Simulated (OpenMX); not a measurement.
## A series of single points on CdS

System: CdS (Fm-3m, 2 atoms in the cell).
Method: Kohn-Sham DFT of a periodic cell, PBE, OpenMX 2013 PBE set, no spin polarisation (OpenMX 3.8.5).

The 7 runs differ only in the geometry, by an even scaling of the cell at fixed fractional positions. The structure derives from a Materials Project entry.

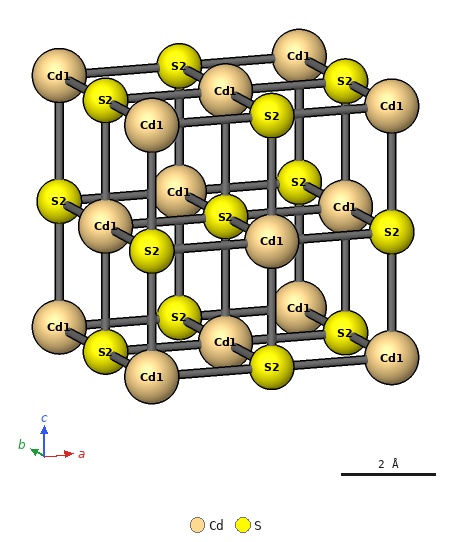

Figure 1. The structure of run 4 (ball-and-stick view of the cell 4 times as large as that of the calculation, set on its symmetry axes, seen slightly off an axis; atoms are numbered from 1 in the order of the input).

### Input of run 4
```
System.CurrrentDirectory             ./
System.Name                          CdS
DATA.PATH                            ./DFT_DATA13
level.of.stdout                      1
level.of.fileout                     0
Species.Number                       2
<Definition.of.Atomic.Species
  Cd  Cd7.0-s3p2d2           Cd_PBE13
  S   S7.0-s2p2d1f1          S_PBE13
Definition.of.Atomic.Species>

Atoms.Number                         2
Atoms.SpeciesAndCoordinates.Unit     FRAC
<Atoms.SpeciesAndCoordinates
    1  Cd    0.0000000000    0.0000000000    0.0000000000   6.000  6.000
    2  S     0.5000000000    0.5000000000    0.5000000000   3.000  3.000
Atoms.SpeciesAndCoordinates>

Atoms.UnitVectors.Unit               Ang
<Atoms.UnitVectors
     0.0000000000    2.7532440000    2.7532440000
     2.7532440000    0.0000000000    2.7532440000
     2.7532440000    2.7532440000    0.0000000000
Atoms.UnitVectors>

scf.XcType                           GGA-PBE
scf.SpinPolarization                 off
scf.ElectronicTemperature            580.226
scf.energycutoff                     260.0
scf.maxIter                          100
scf.EigenvalueSolver                 band
scf.Kgrid                            9 9 9
scf.Mixing.Type                      rmm-diisk
scf.Init.Mixing.Weight               0.05
scf.Min.Mixing.Weight                0.001
scf.Max.Mixing.Weight                0.3
scf.Mixing.History                   25
scf.Mixing.StartPulay                8
scf.criterion                        1.0e-8
scf.stress.tensor                    on
MD.Type                              nomd
```

Command:
```bash
openmx CdS.dat -nt 1 > CdS.std
```

Run 3 has the same physical settings and fractional positions; its lattice vectors (Å) are:
```
   0.000000    2.734765    2.734765
   2.734765    0.000000    2.734765
   2.734765    2.734765    0.000000
```

### Results, with one run withheld

| run | volume per atom (Å³) | free energy per atom, from the lowest run given (meV) | gap on the mesh (eV) |
| --- | --- | --- | --- |
| 1 | 19.618 | 22.24 | 0.42 |
| 2 | 20.036 | 10.24 | 0.42 |
| 3 | 20.453 | ? | ? |
| 4 | 20.871 | 0.00 | 0.42 |
| 5 | 21.288 | 0.97 | 0.41 |
| 6 | 21.705 | 5.19 | 0.41 |
| 7 | 22.123 | 12.42 | 0.40 |

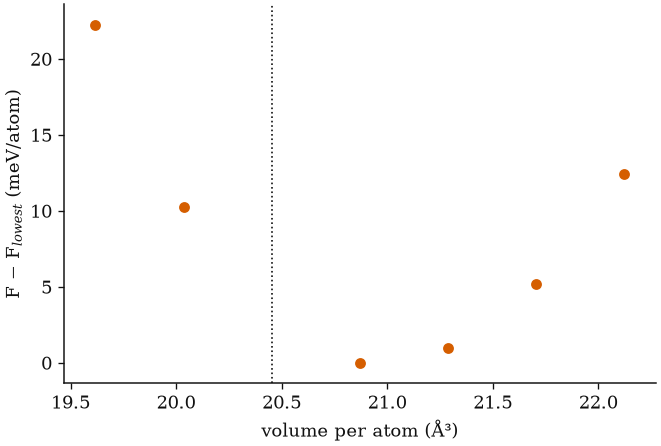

Figure 2. Free energy per atom of the runs given; the dotted line marks run 3.

Fit the runs given and predict run 3.

A cubic polynomial in V^(−2/3) (the Birch–Murnaghan form), fitted to the 6 runs given, misses them by at most 0.06 meV per atom. With x = V^(−2/3) − 0.13176 Å⁻², it reads F = −0.0085803 + 348.96 x + 6.0757e+05 x² + 2.1967e+06 x³ (meV per atom). At run 3 it gives 3.00 meV per atom, and the run itself gives 2.97. The fit has its minimum at 20.977 Å³ per atom, where V d²F/dV² gives 71.1 GPa: the bulk modulus at this level, since symmetry fixes the shape and the positions.

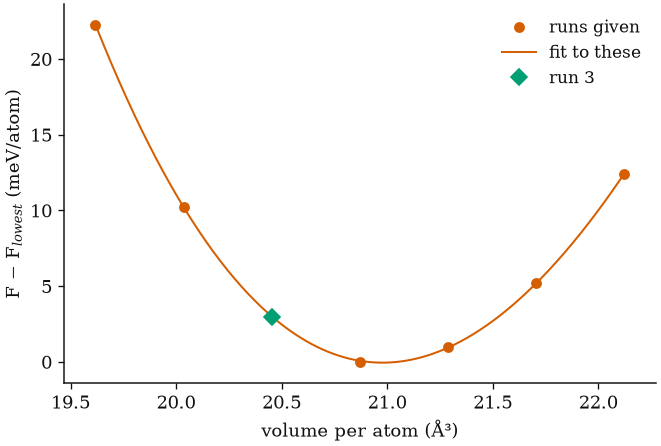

Figure 3. The fit and the withheld run.

### Some lines of the output (run 3)
```
[...]
  Cell_Volume =    276.049320893756 (Bohr^3)
        Total energy (Hartree) at MD = 1
   kloop=0
   kloop=1
   kloop=364
```

Notes: With a small basis of atomic orbitals these values can differ much from converged plane-wave results.

Timing: 7 timed runs behind this (PBE single point; inputs of 2 atoms) took 2.5 to 3.8 min of wall time each (median 2.6 min), on one thread of Intel Xeon Platinum 8375C (Ice Lake). The hosts were shared with other jobs.
